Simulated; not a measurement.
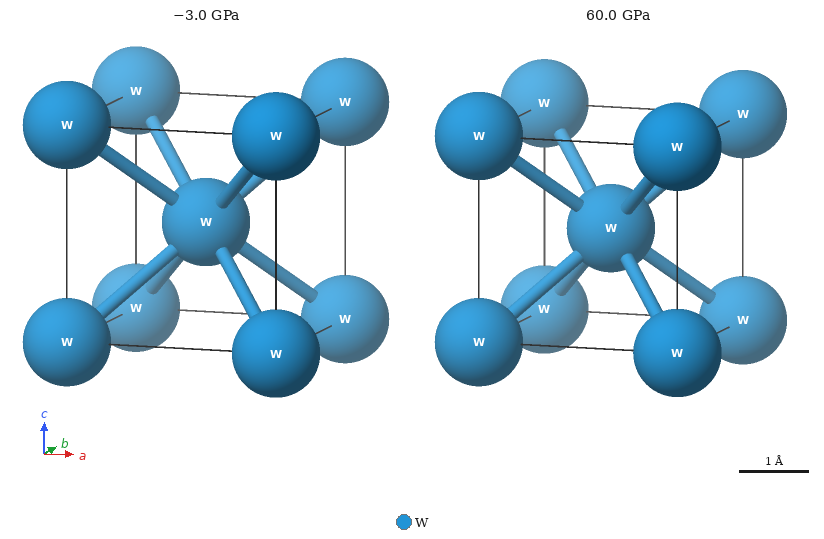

Solid W (set up in Im-3m), relaxed (cell and atoms) at several target pressures. The picture shows the first and the last member. The picture is a ball-and-stick view of the conventional cell (2 times the calculation's cell), seen slightly off an axis. Lengths and directions refer to the drawn axes.

Computed with an electronic-structure code: DFT PBE, scalar-relativistic, plane waves, PAW. Set-up: plane-wave cutoff 420 eV; k-point mesh 18 × 18 × 18 at −3.0 to 30.0, 20 × 20 × 20 at 60.0 GPa; occupations gaussian; smearing width 0.1 eV; no spin polarisation; cell and atoms relaxed; force threshold 0.008 eV/Å.

```csv
pressure (GPa),volume (Å³/atom),a (Å)
−3.0,16.296,3.194
0.0,16.133,3.184
3.0,15.978,3.173
8.0,15.737,3.157
15.0,15.429,3.137
30.0,?,?
60.0,13.939,3.032
```

**Estimate the missing row from the others, and compare with the calculation.**

Murnaghan's form V = V₀(1 + B′P/B₀)^(−1/B′), with V₀ = 16.133 Å³ from the row at zero pressure, fits the other rows with B₀ = 308 GPa and B′ = 3.77 (largest miss 0.002 Å³). At 30.0 GPa it gives 16.133 × (1 + 3.77 × 30.0/308)^(−1/3.77) = 14.849 Å³ per atom. The calculation gives 14.854 Å³/atom (a = 3.097 Å). The estimate is 0.005 Å³/atom too low. From the first member to the last: W–W 3.194 → 3.032 Å, W–W 2.766 → 2.626 Å.

The whole series:

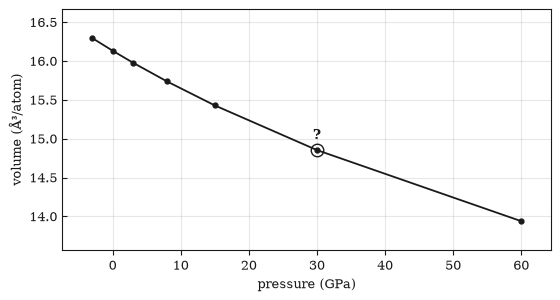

Whether another phase lies lower wasn't checked.

Cost: 7 of the runs behind this needed 3 to 7 s of wall time each (median 3.8 s), on one thread of AMD EPYC 9R45 (Zen 5) or Intel Xeon 6975P-C (Granite Rapids). For example: PBE cell relaxation, 7 s. Launch command: `dft run input.yaml --threads 1 --pin off --max-ram 2560MiB --backend cpu --events-out ev --progress --plain --runs-dir out`. The hosts were shared with other jobs. The program was a development build.
